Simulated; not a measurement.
# RbAlF$_{4}$: what the electrons do

Space group P4/mmm; not relaxed (largest force 0.7 eV/Å); the calculation finds a residual pressure of about 5 GPa at this fixed cell.

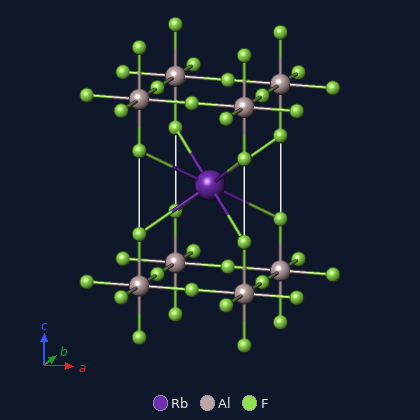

The conventional cell.

```yaml
crystal:
  lattice:
    - [3.65860, 0.00000, 0.00000]
    - [0.00000, 3.65860, 0.00000]
    - [0.00000, 0.00000, 6.30610]
  atoms:
    - { symbol: Rb, position: [0.50000, 0.50000, 0.50000] }
    - { symbol: Al, position: [0.00000, 0.00000, 0.00000] }
    - { symbol: F, position: [0.50000, 0.00000, 0.00000] }
    - { symbol: F, position: [0.00000, 0.50000, 0.00000] }
    - { symbol: F, position: [0.00000, 0.00000, 0.27700] }
    - { symbol: F, position: [0.00000, 0.00000, 0.72300] }
```

Level of theory: DFT PBE, scalar-relativistic, plane waves, PAW.

Core electrons are frozen (PAW), so the maps are meaningful between the atoms, not at the nuclei.

### 1. Bonding charge

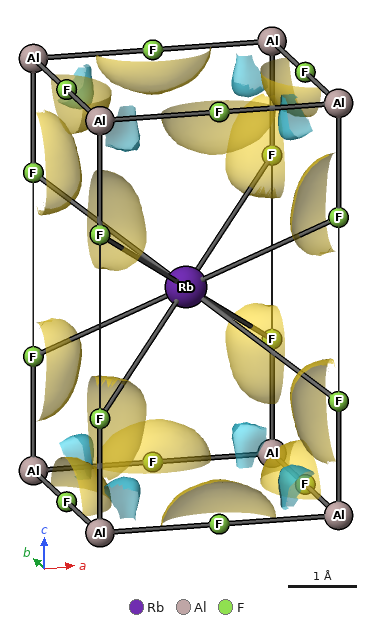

*Bonding charge density, ρ(crystal) − Σ ρ(neutral atoms): yellow surfaces at +0.08 and cyan ones at −0.08 e/Å³, in the conventional cell seen slightly off an axis (the regions close to the nuclei are left out). Cores are masked to 1.0 Å (Rb), 0.8 Å (Al) and 0.6 Å (F).*

> Where does charge go when the atoms form this crystal?

Al–F (1.75 Å): Δρ is +0.15 e/Å³ at the midpoint (close to a masked core, so read it with care).
- F–Rb (2.94 Å): Δρ is −0.009 e/Å³ at the midpoint, so little or no bond charge builds up halfway.
- Over the whole cell, outside the masked cores, the largest gain lies at the edge of the masked core of F, and the largest loss lies at the edge of the masked core of Al.
- The rearranged charge, half the integral of |Δρ|, is about 0.21 e an atom.
- Bader charges: Rb +0.91, Al +2.61 and F −0.88 e.

### 2. One group of states

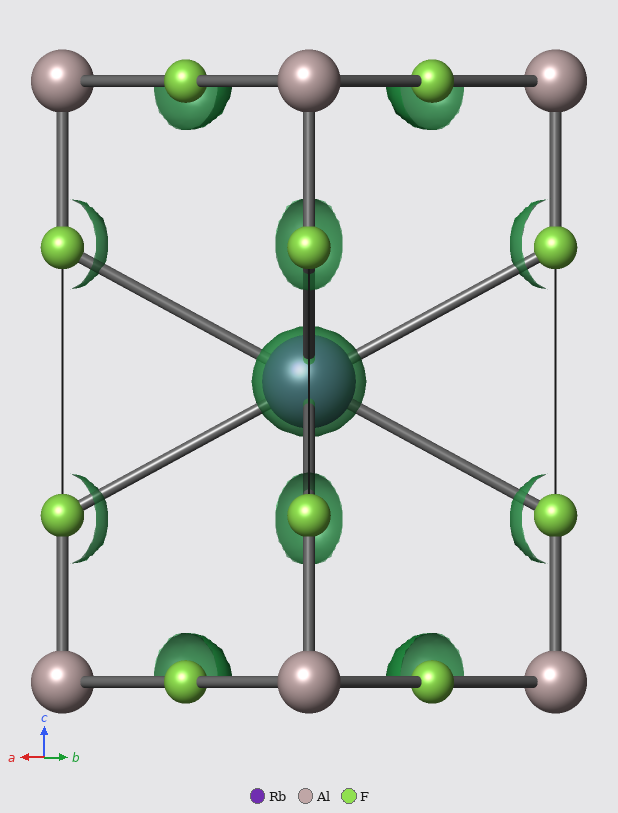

Density of the Kohn–Sham states from +7.2 to +7.8 eV about the valence-band maximum (the bottom of the conduction band), scaled to one electron a cell: green surface at 0.02 1/Å³, in the conventional cell seen along [110].

> What is the character of these states?

Löwdin projections on the PAW files' atomic orbitals give Rb 5s (70 %), F 2s (20 %) and Al 3s (10 %).
In space (atomic cells sized by Bader volumes) the density divides as F about 65 %, Rb about 35 % and Al little. The two measures disagree here: the projection uses a minimal set of atomic orbitals, while the spatial cells share out diffuse density by volume.

### 3. Moving an atom

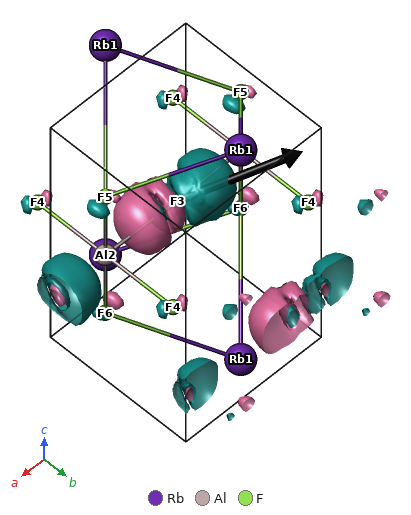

*F3 was moved by 0.10 Å roughly along [−2 2 1] in the axes of the cell drawn (arrow, not to scale). Change of the density less the rigid motion of the neutral atom's own density: teal surfaces at +0.015 and pink ones at −0.015 e/Å³, in the cell of the calculation (origin moved) seen along [111].*

Not relaxed before the move (largest force component 0.7 eV/Å).

> Describe the electronic response.

About 0.09 e is rearranged in the cell. Outside the cores the largest gain, 0.08 e/Å³, lies 0.7 Å from a fluorine nucleus and 1.1 Å from an aluminium one, and the largest loss, 0.07 e/Å³, lies 0.8 Å from a fluorine nucleus and 1.1 Å from an aluminium one.

> How much does the computed force on the atom change?

The force on it changes by 1.42 eV/Å along the move, against it: a stiffness of about 14 eV/Å² for this sublattice shift.

Time and hardware: 3 timed runs behind this (inputs of 6 atoms) took 5.5 to 54 s of wall time each, on 2 threads of Arm Neoverse N1. Launch command: `dft run input.yaml --threads 2 --pin off --max-ram 4096MiB --backend cpu --events-out ev --progress --plain --runs-dir out`. The hosts were shared, and the program was a development build.
